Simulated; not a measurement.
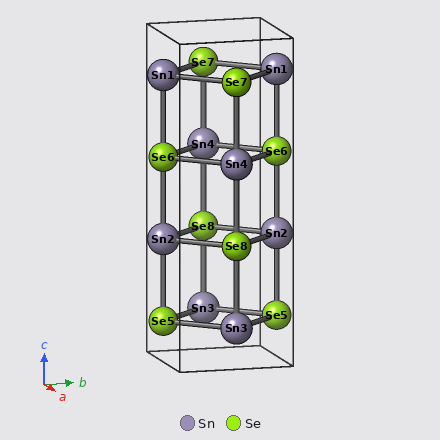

The system is SnSe (Fm-3m, No. 225; 8 atoms in the cell); the picture shows the reference structure. Rigid slide and opening across a plane, one cut a cell; the plane is (0 0 1) of the conventional cell, and the faces at the cut hold Se/Sn and Se/Sn. First axis: slide along a1 + 0 a2 (4.222 Å). Second axis: opening across the cut. Nothing is relaxed (rigid halves). The grid has 12 × 7 points; 49 points were computed and 35 follow by symmetry. Points are written as (first, second). Energies are in meV/Å², from the lowest grid point. The cutoff or the k-mesh is coarse on purpose, so the values aren't converged. These are results of DFT PBE+D3(BJ), scalar-relativistic, plane waves, PAW, not measurements. Settings: cutoff 340 eV, k-mesh 8×8×3 in the order of the run's cell vectors, gaussian smearing 0.03 eV, no spin polarisation.

Its coordinates:

```yaml
crystal:
  lattice:
    - [-4.22244, 0.00000, 0.00000]
    - [0.00000, -4.22244, 0.00000]
    - [0.00000, 0.00000, 11.94465]
  atoms:
    - { symbol: Sn, position: [0.50000, 0.00000, 0.87500] }
    - { symbol: Sn, position: [0.50000, 0.00000, 0.37500] }
    - { symbol: Sn, position: [0.00000, 0.50000, 0.12500] }
    - { symbol: Sn, position: [0.00000, 0.50000, 0.62500] }
    - { symbol: Se, position: [0.50000, 0.00000, 0.12500] }
    - { symbol: Se, position: [0.50000, 0.00000, 0.62500] }
    - { symbol: Se, position: [0.00000, 0.50000, 0.87500] }
    - { symbol: Se, position: [0.00000, 0.50000, 0.37500] }
```

Range: slide along a1 + 0 a2 (4.222 Å) from 0.000 to 0.917; opening across the cut from −0.3 to 3.2 Å.

> Predict the map.

The lowest grid point is at (0.000, 0.0 Å). The highest grid point, (0.500, 3.2 Å), lies 49.4 meV/Å² above the lowest.

| second ↓, first → | 0/12 | 1/12 | 2/12 | 3/12 | 4/12 | 5/12 | 6/12 | 7/12 | 8/12 | 9/12 | 10/12 | 11/12 |
| --- | --- | --- | --- | --- | --- | --- | --- | --- | --- | --- | --- | --- |
| 3.2 | 49.3 | 49.3 | 49.3 | 49.4 | 49.4 | 49.4 | 49.4 | 49.4 | 49.4 | 49.4 | 49.3 | 49.3 |
| 2.0 | 42.5 | 42.6 | 42.7 | 42.9 | 43.1 | 43.3 | 43.4 | 43.3 | 43.1 | 42.9 | 42.7 | 42.6 |
| 1.2 | 31.1 | 31.3 | 32.0 | 32.8 | 33.6 | 34.2 | 34.4 | 34.2 | 33.6 | 32.8 | 32.0 | 31.3 |
| 0.7 | 18.2 | 18.8 | 20.4 | 22.5 | 24.3 | 25.5 | 25.9 | 25.5 | 24.3 | 22.5 | 20.4 | 18.8 |
| 0.3 | 5.5 | 6.7 | 9.9 | 13.6 | 16.6 | 18.4 | 19.1 | 18.4 | 16.6 | 13.6 | 9.9 | 6.7 |
| 0.0 | 0.0 | 1.8 | 6.2 | 10.9 | 14.3 | 16.3 | 17.0 | 16.3 | 14.3 | 10.9 | 6.2 | 1.8 |
| −0.3 | 14.1 | 15.2 | 18.4 | 21.3 | 22.4 | 22.7 | 22.9 | 22.7 | 22.4 | 21.3 | 18.4 | 15.2 |

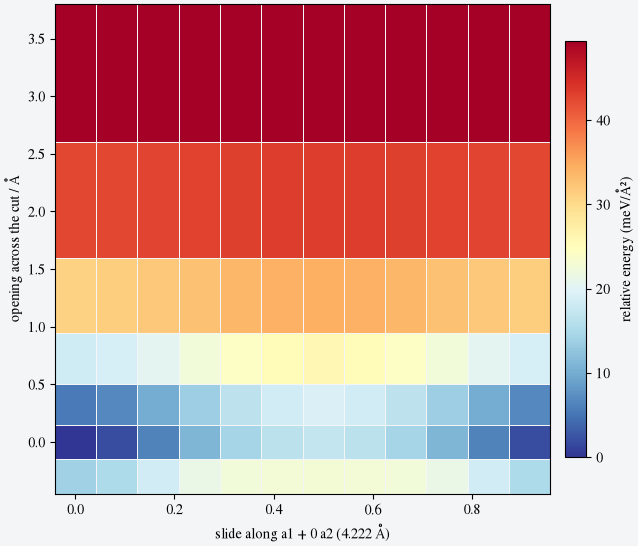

Drawn: one coloured cell a grid point.

Time for the 49 points that were run: 17 min on 2 threads of Arm Neoverse V2 (shared host).
